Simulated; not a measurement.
# Rh: geometry relaxation (part 2 of 2)

Continued. System: Rh (2 atoms in the cell). Method: DFT PBE, scalar-relativistic, plane waves, PAW, no spin polarisation; cutoff 420 eV, 24×24×12 k-mesh, Gaussian smearing of 0.1 eV. The structure derives from a Materials Project entry. It belongs to a series of runs on one base structure; here: biaxial strain in the a-b plane, c and atoms relaxed: -2.0 %.

Geometry of the input (Å; fractional positions):
```
2.6703  0.0000  0.0000
-1.3351  2.3125  0.0000
0.0000  0.0000  4.4375
Rh 0.6667  0.3333  0.7500
Rh 0.3333  0.6667  0.2500
```

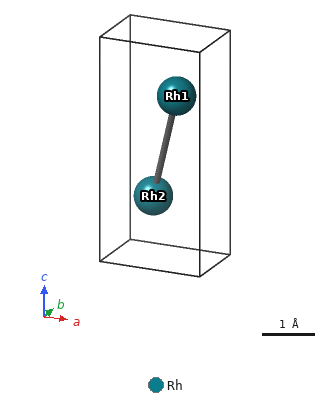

*The geometry at step 3 of the log (ball-and-stick view of the cell of the calculation, seen slightly off an axis; atoms are numbered from 1 in the order of the input).*

Output, continued:
```
SCF iter   1: F=—  HF=-12805.679593 eV  |F-HF|=—  |Δ(HF+E_count)|=         —  Δρ=2.25e-4  dr2=3.01e-7  ethr=2.34e-8  ⟨swp⟩=3.1  Hψ=59865  notcnv=0
SCF iter   2: F=—  HF=-12805.679656 eV  |F-HF|=—  |Δ(HF+E_count)|=   6.25e-5  Δρ=1.14e-4  dr2=7.66e-8  ethr=8.85e-10  ⟨swp⟩=1.1  Hψ=9088  notcnv=0
SCF iter   3: F=—  HF=-12805.679664 eV  |F-HF|=—  |Δ(HF+E_count)|=   7.82e-6  Δρ=1.59e-6  dr2=7.82e-11  ethr=2.25e-10  ⟨swp⟩=1.0  Hψ=8967  notcnv=0
SCF iter   4: F=—  HF=-12805.679664 eV  |F-HF|=—  |Δ(HF+E_count)|=  9.99e-10  Δρ=2.50e-7  dr2=4.09e-12  ethr=1.00e-12  ⟨swp⟩=2.5  Hψ=14970  notcnv=0
iter 5 did not close the SCF: its close was put off for the readings that it lacked (scf_convergence_deferred on its scf_iter line)
SCF iter   5: F=-12805.679664 eV  HF=-12805.679664 eV  |F-HF|=0.00e0  |Δ(HF+E_count)|=  5.46e-12  Δρ=6.91e-8  dr2=4.15e-13  ethr=1.00e-12  ⟨swp⟩=1.0  Hψ=8967  notcnv=0
iter 6 did not close the SCF: its close was put off for the readings that it lacked (scf_convergence_deferred on its scf_iter line)
SCF iter   6: F=-12805.679664 eV  HF=-12805.679664 eV  |F-HF|=0.00e0  |Δ(HF+E_count)|=    0.00e0  Δρ=1.56e-8  dr2=1.65e-14  ethr=1.00e-12  ⟨swp⟩=1.0  Hψ=8967  notcnv=0
iter 7 did not close the SCF: its close was put off for the readings that it lacked (scf_convergence_deferred on its scf_iter line)
SCF iter   7: F=-12805.679664 eV  HF=-12805.679664 eV  |F-HF|=3.64e-12  |Δ(HF+E_count)|=  3.64e-12  Δρ=2.49e-9  dr2=5.40e-16  ethr=1.00e-12  ⟨swp⟩=1.0  Hψ=8967  notcnv=0
iter 8 did not close the SCF: its close was put off for the readings that it lacked (scf_convergence_deferred on its scf_iter line)
SCF iter   8: F=-12805.679664 eV  HF=-12805.679664 eV  |F-HF|=3.64e-12  |Δ(HF+E_count)|=    0.00e0  Δρ=6.97e-10  dr2=3.45e-17  ethr=1.00e-12  ⟨swp⟩=1.0  Hψ=8967  notcnv=0
SCF iter   9: F=-12805.679664 eV  HF=-12805.679664 eV  |F-HF|=1.82e-12  |Δ(HF+E_count)|=  1.82e-12  Δρ=7.33e-11  dr2=6.14e-19  ethr=1.00e-12  ⟨swp⟩=1.4  Hψ=20263  notcnv=0
SCF 5 converged in 9 iterations: F = -12805.679664 eV  dr2 = 6.14e-19
relax step   5: F+E_penalty+E_count = -12805.67966355 eV  Δ(F+E_penalty+E_count) = -1.066e-4 eV  max|allowed force component| = 1.619e-17 eV/Å  Δτ_max = 0.0000 Å  P = +6.431 GPa  Ω = 27.551 Å³  fix = [a, b, gamma]  reactions: a +9.648, b +9.648 GPa  stress off target by 1.65e-3 GPa on what of the cell is left free  SCF on the basis re-selected at this cell (its energy is not comparable with the rows above)  (9 SCF iters)
```

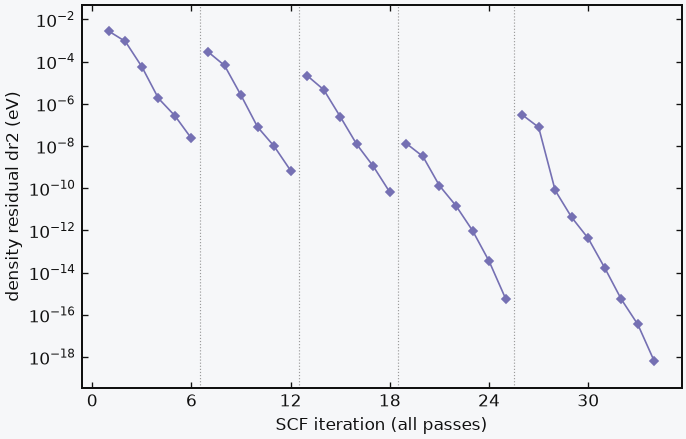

*Convergence of the self-consistent field: density residual dr2 against the SCF iteration. The dotted lines part the SCF passes of the relaxation: geometry steps, rejected trials and re-solves on a re-selected basis.*

The 5 passes take 6 to 9 iterations each, 34 in all.

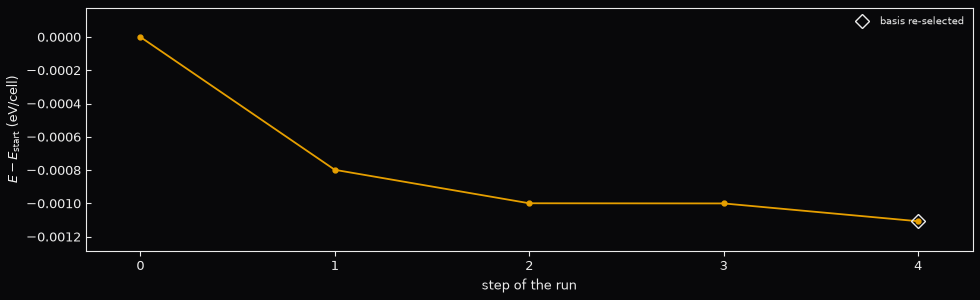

*Progress of the relaxation, step by step (the first geometry is step 0 here and step 1 in the log).*

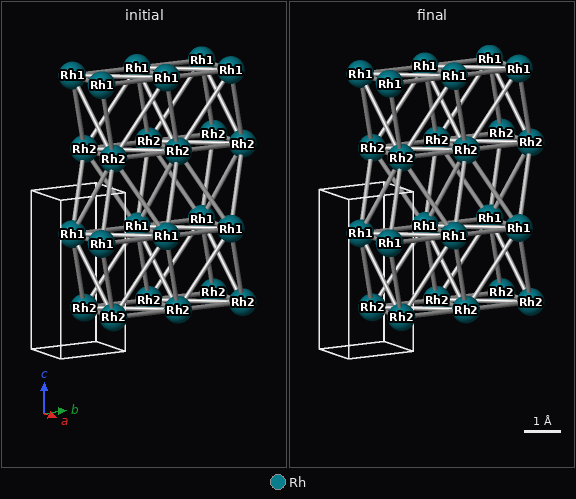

*Before (left) and after (right) the relaxation, at one scale (ball-and-stick view of the cell of the calculation, repeated 2 × 3 × 2, seen slightly off an axis).*

The energy falls by 1.0 meV per cell of the calculation in 3 geometry steps. All forces vanish by symmetry, so only the cell relaxes. Pressure: 7.93 GPa at the start and 6.43 GPa at the end. No atom moves by more than 0.005 Å relative to the cell. Cell: a = b stay at 2.670 Å, c 4.437 → 4.462 Å (+0.5 %). Volume +0.5 %. Among the contacts that change: Rh1–Rh2 2.702 → 2.712 Å. The space group stays P6_3/mmc (No. 194). A last SCF at the same geometry on a re-selected plane-wave basis shifts the energy by −0.1 meV per cell of the calculation. (Atoms are counted from 1 in the order of the input.)

```
basis re-selected at this cell: Δ(F+E_penalty+E_count) = -1.066e-4 eV, ΔP = -0.002 GPa vs the last step (what re-selecting the basis moved, of the pressure what is left beyond the Pulay correction that the steps carried, after the strain that the cell walked since its last selection, with what the two solves' SCF thresholds leave and, on support functions, any second-order correction that the steps lacked; it is no measure of the basis error at this ecutwfc). This SCF's stress stands 1.65e-3 GPa from its target on what of the cell is left free (relax.cell.stress_tol is 1.50e-2 GPa) and its largest allowed force component is 1.62e-17 eV/Å (relax.f_tol is 8.00e-3 eV/Å): within both
SCF converged after 9 iterations
Free energy (F): -12805.679664 eV
Harris-Foulkes:  -12805.679664 eV  (|F-HF|=1.82e-12)
Internal energy: -12805.664144 eV  (E = F + TS)
E sigma→0 (E₀):  -12805.671904 eV
Entropy (-TS):   -0.015520 eV (-7.760 meV/atom)
Fermi energy:    22.411005 eV
--- Per-component energies (eV) ---
  E_band       = -171.402996
  E_kinetic    = 1147.262423
  E_local      = -3133.332443  (includes V_loc(G=0)·N_el)
  E_nonlocal   = 709.278231
  E_hartree    = 1102.551136
  E_xc         = -444.067047
  E_vxc        = -557.512049  (∫ρ·V_xc dr)
  E_paw        = -7173.851652  (= ΣΔE_a)
  E_vpaw       = -542.203108  (= ΣTr[D̂ρ^β])
  E_aug_tail   = 0.001678  (compensation charges beyond the density's cutoff)
  E_ewald      = -5013.506470
  E_smearing   = -0.015520  (= −TS)
  E_closure    = 0.000000  (closes the sum)
  Σ components = -12805.679664   (vs F -12805.679664, Δ=0.00e0)
--- Forces (eV/Å), atoms counted from 1 ---
  atom   1  Rh     0.00000000    -0.00000000     0.00000000
  atom   2  Rh    -0.00000000     0.00000000     0.00000000
  max |Σ_I F_I| component: 4.63e-18 eV/Å
--- Stress (GPa, compression-positive) ---
        9.648066      -0.000000       0.000000
        0.000000       9.648066       0.000000
        0.000000       0.000000      -0.001650
  P = ⅓ Tr σ = 6.4315 GPa (64.315 kbar)
--- Band table (eV; the first three rows and the last of 427) ---
  k-point 0: bands = ["-56.5149", "-56.4133", "-24.6853", "-24.0692", "-24.0692", "-23.9977", "-23.9808", "-23.9808", "14.3880", "16.2281", "19.0782", "19.4018", "19.4018", "19.8648", "19.8648", "20.7439", "20.7439", "22.5801", "22.5801", "22.8306", "30.5663"]
  k-point 1: bands = ["-56.5132", "-56.4150", "-24.6739", "-24.0677", "-24.0677", "-24.0098", "-23.9823", "-23.9823", "14.4558", "16.2437", "19.0550", "19.3813", "19.3813", "19.8387", "19.8387", "20.8064", "20.8064", "22.5692", "22.5727", "22.5727", "30.9109"]
  k-point 2: bands = ["-56.5082", "-56.4201", "-24.6406", "-24.0633", "-24.0633", "-24.0452", "-23.9867", "-23.9867", "14.6543", "16.2854", "18.9918", "19.3358", "19.3358", "19.7662", "19.7662", "20.9751", "20.9751", "21.9090", "22.5451", "22.5451", "31.8199"]
  k-point 426: bands = ["-56.3716", "-56.3716", "-24.5613", "-24.5613", "-24.4441", "-24.4441", "-24.1327", "-24.1327", "17.6349", "17.6349", "18.1556", "18.1556", "19.2726", "19.2726", "20.5165", "20.5165", "22.6691", "22.6691", "30.1002", "30.1002", "32.1318"]
--- Relaxed structure (4 steps of the walk, 4 accepted, 1 SCFs on fresh bases) ---
  F+E_penalty+E_count = -12805.67966355 eV   max|allowed force component| = 1.619e-17 eV/Å   (the final SCF, on the basis selected at the relaxed cell)
  cell:  # Å, volume = 27.5509 Å³
    - [2.6702933413949004, 7.854687898300778e-99, 0.0]
    - [-1.3351466706974502, 2.3125418692044164, 0.0]
    - [0.0, 0.0, 4.4615724279036515]
  atoms:
    - { symbol: Rh, position: [0.6666666666666666, 0.3333333333333333, 0.75] }
    - { symbol: Rh, position: [0.3333333333333333, 0.6666666666666666, 0.25] }
```

Trajectory as extended XYZ (Å, eV, eV/Å), 5 frames, from step=1 to step=5:
```
2
Lattice="2.6703 0.0000 0.0000 -1.3351 2.3125 0.0000 0.0000 0.0000 4.4375" Properties=species:S:1:pos:R:3:forces:R:3 step=1 energy=-12805.67856 pressure_GPa=7.93
Rh    1.3351    0.7708    3.3281    0.0000   0.0000   0.0000
Rh    0.0000    1.5417    1.1094    0.0000   0.0000   0.0000
2
Lattice="2.6703 0.0000 0.0000 -1.3351 2.3125 0.0000 0.0000 0.0000 4.4709" Properties=species:S:1:pos:R:3:forces:R:3 step=2 energy=-12805.67936 pressure_GPa=5.87
Rh    1.3351    0.7708    3.3532    0.0000   0.0000   0.0000
Rh    0.0000    1.5417    1.1177    0.0000   0.0000   0.0000
2
Lattice="2.6703 0.0000 0.0000 -1.3351 2.3125 0.0000 0.0000 0.0000 4.4618" Properties=species:S:1:pos:R:3:forces:R:3 step=3 energy=-12805.67956 pressure_GPa=6.42
Rh    1.3351    0.7708    3.3463    0.0000   0.0000   0.0000
Rh    0.0000    1.5417    1.1154    0.0000   0.0000   0.0000
2
Lattice="2.6703 0.0000 0.0000 -1.3351 2.3125 0.0000 0.0000 0.0000 4.4616" Properties=species:S:1:pos:R:3:forces:R:3 step=4 energy=-12805.67956 pressure_GPa=6.43
Rh    1.3351    0.7708    3.3462    0.0000   0.0000   0.0000
Rh    0.0000    1.5417    1.1154    0.0000   0.0000   0.0000
2
Lattice="2.6703 0.0000 0.0000 -1.3351 2.3125 0.0000 0.0000 0.0000 4.4616" Properties=species:S:1:pos:R:3:forces:R:3 step=5 energy=-12805.67966 pressure_GPa=6.43
Rh    1.3351    0.7708    3.3462    0.0000   0.0000   0.0000
Rh    0.0000    1.5417    1.1154    0.0000   0.0000   0.0000
```

Cost: the PBE cell relaxation behind this (2 atoms in its input) needed 83 s (wall time) on one thread of Intel Xeon Platinum 8259CL (Skylake/Cascade Lake), with a peak memory of 0.55 GiB. The command was `dft run input.yaml --threads 1 --pin off --max-ram 2560MiB --backend cpu --events-out ev --progress --plain --runs-dir out`. The host was shared, and the program was a development build.
